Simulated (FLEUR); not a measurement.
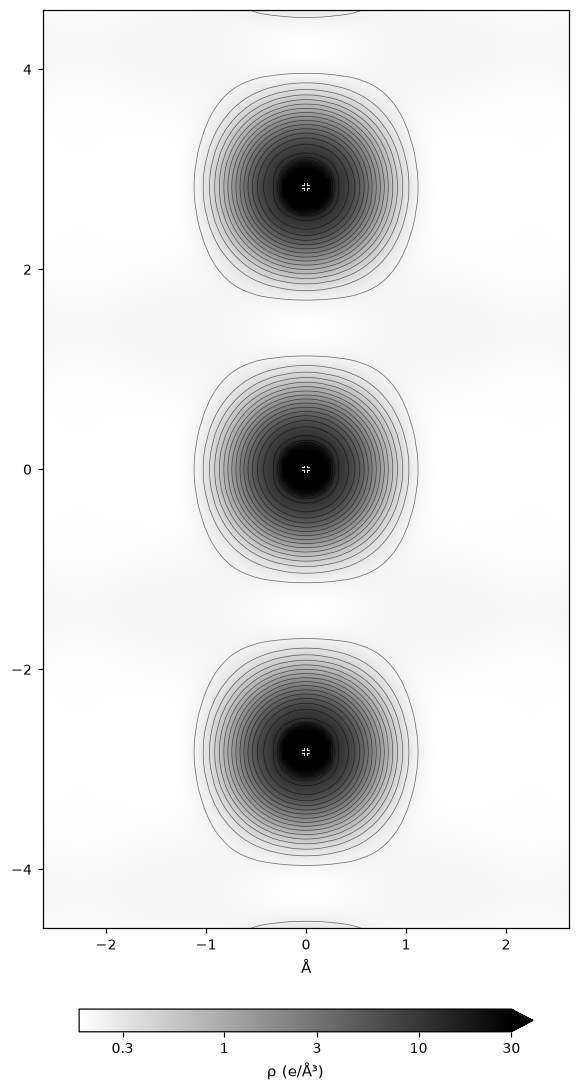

The total electron density on a plane through atoms (crosses mark nuclei in the plane).

Method: Kohn-Sham DFT of a periodic cell, r2SCAN, all-electron in FLEUR MaX-R8.1 (later development tree).

Candidates:
A. Ge, a = 4.99 Å, b = 5.30 Å, c = 2.87 Å, α = 90.00°, β = 90.00°, γ = 90.00°. Space group Imma; a cell that goes back to a database of computed crystals (as listed there, or changed since), not necessarily the ambient phase.
B. Ti, a = 4.57 Å, b = 4.57 Å, c = 2.83 Å, α = 90.00°, β = 90.00°, γ = 120.00°. Space group P6/mmm; a cell that goes back to a database of computed crystals (as listed there, or changed since), not necessarily the ambient phase.

**Which candidate gave the map?**

Candidate B: Ti on the (100) plane of the conventional cell, which holds Ti. Ti–Ti (2.83 Å): the density is about 0.19 e/Å³ at the midpoint.

Cost: of two timed runs behind this (r2SCAN band structure; inputs of 2 to 3 atoms), the shorter needed 2 min of wall time and the longer 3 min, on one thread of Arm Neoverse V1 or Arm Neoverse V2. The hosts were shared with other jobs.
